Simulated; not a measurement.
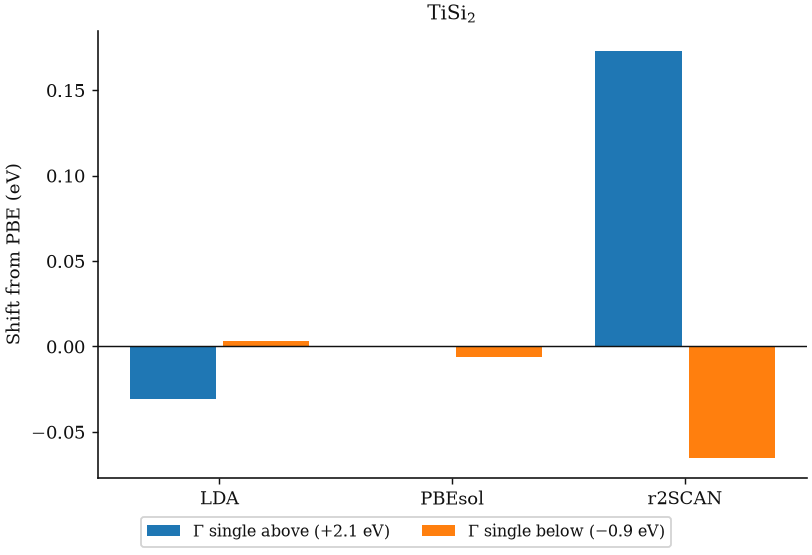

Levels near the Fermi level of TiSi₂, space group Fddd, 6 atoms in the primitive cell (a = 5.93 Å, b = 4.89 Å, c = 4.76 Å, α = 75.79°, β = 53.07°, γ = 51.14°), a metal, by four methods on one cell, as shifts from PBE. Each level is counted from the Fermi level of its run and named by k point, degeneracy (spin aside) and side; the legend gives its PBE energy.

### Which method departs most from PBE, and how?

r2SCAN: it moves Γ single above by +0.17 eV and Γ single below by −0.06 eV. At these levels the other methods stay within 0.03 eV of PBE.

```
method  Γ single above (eV)  Γ single below (eV)
   LDA                 2.05                −0.93
   PBE                 2.08                −0.93
PBEsol                 2.08                −0.94
r2SCAN                 2.26                −0.99
```

Settings. LDA: all-electron LAPW, 7×7×7 k mesh, Fermi-Dirac smearing of 0.05 eV. PBE: all-electron LAPW, 7×7×7 k mesh, Fermi-Dirac smearing of 0.05 eV. PBEsol: all-electron LAPW, 7×7×7 k mesh, Fermi-Dirac smearing of 0.05 eV. r2SCAN: all-electron LAPW, 7×7×7 k mesh, Fermi-Dirac smearing of 0.05 eV. No run carries moments or holds spin-orbit coupling.

The cell is a database's computed one. The Fermi levels are those of this mesh and smearing.

Wall times with 6 atoms in the input: PBEsol single point, 15 s; LDA band structure, 19 s; PBE band structure, 19 s; r2SCAN band structure, 22 s. They ran on 4 threads of Arm Neoverse V1 or Arm Neoverse V2. Launch command: `dft run input.yaml --threads 4 --pin off --max-ram 12288MiB --backend cpu --events-out ev --progress --plain --runs-dir out`. Each time covers all that its run computed. The hosts were shared, and the program was a development build.
